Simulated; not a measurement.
System: MgRh, space group Pm-3m (No. 221).

Input file:
```
crystal:
  lattice:
    - [3.1215662166, 0.0, 0.0]
    - [0.0, 3.1215662166, 0.0]
    - [0.0, 0.0, 3.1215662166]
  atoms:
    - { symbol: Mg, position: [0.0, 0.0, 0.0] }
    - { symbol: Rh, position: [0.5, 0.5, 0.5] }
basis:
  ecutwfc: 420
  ecutrho_ratio: 4
kpoints:
  mp_grid: { grid: [12, 12, 12] }
hamiltonian:
  xc: pbe
scf:
  occupations: { method: methfessel_paxton, width: 0.2 }
output: {}
phonons:
  supercell: [2, 2, 2]
  qpath:
    path:
      - [[0.0, 0.0, 0.0], [0.0, 0.5, 0.0], [0.5, 0.5, 0.0], [0.0, 0.0, 0.0], [0.5, 0.5, 0.5], [0.0, 0.5, 0.0]]
      - [[0.5, 0.5, 0.5], [0.5, 0.5, 0.0]]
    npoints: 6
  electrical_resistivity: { mesh: [24, 24, 24], temperatures: [50, 100, 200, 300, 500] }
  superconductivity: { mesh: [24, 24, 24], eliashberg_equations: false }
```

Launched with:
```bash
dft run input.yaml --threads 8 --pin off --max-ram 15360MiB --backend cpu --events-out ev --progress --plain --runs-dir out
```

How it was computed, with an electronic-structure code: plane-wave density functional theory, PAW datasets, Methfessel-Paxton smearing 0.2 eV: resistivity and Hall coefficient from the Boltzmann equation with scattering by harmonic phonons alone, displaced supercell. Level: PBE, no spin polarisation.

PAW set soft_2; wave cutoff 420 eV; k mesh 12×12×12; supercell (2, 2, 2); fine mesh 24×24×24.

The resistivity zz equals the resistivity xx.

What does the calculation give for the resistivity xx and Hall coefficient against temperature? The temperature takes the values 50, 100, 200, 300, 500 K.

The resistivity xx rises from 0.320 μΩ·cm at temperature 50 K to 8.811 μΩ·cm at 500 K. The Hall coefficient rises from 9.91 ×10⁻¹¹ m³/C at temperature 50 K to 11.14 ×10⁻¹¹ m³/C at 500 K. The transport lambda xx is 0.195. The transport lambda zz is 0.195. The plasma energy xx is 6.8 eV.

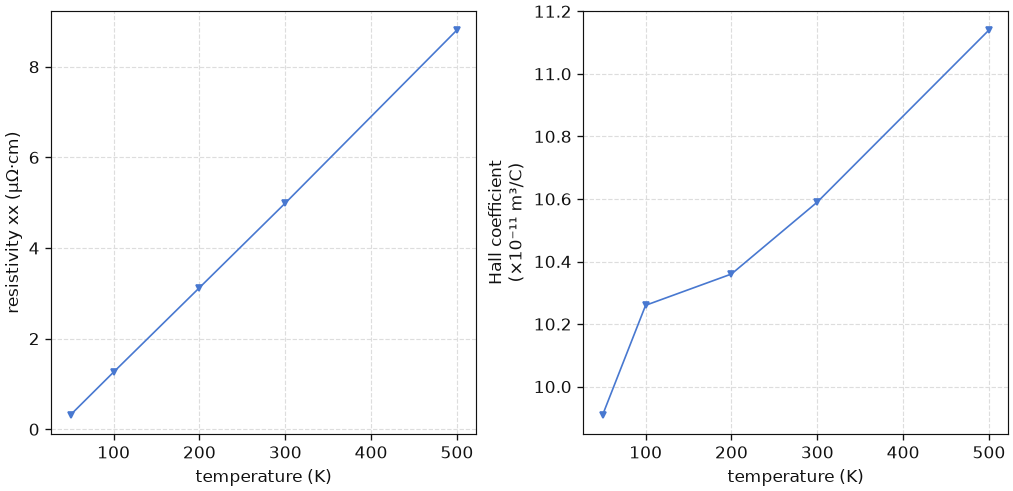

Caveats: not converged in the fine mesh; small supercell, couplings not converged in it.

The PBE phonon run behind this took 73 s of wall time on 8 threads of Arm Neoverse V1, with a peak memory of 2.6 GiB. The host was shared, so the time is rough. The program was a development build.
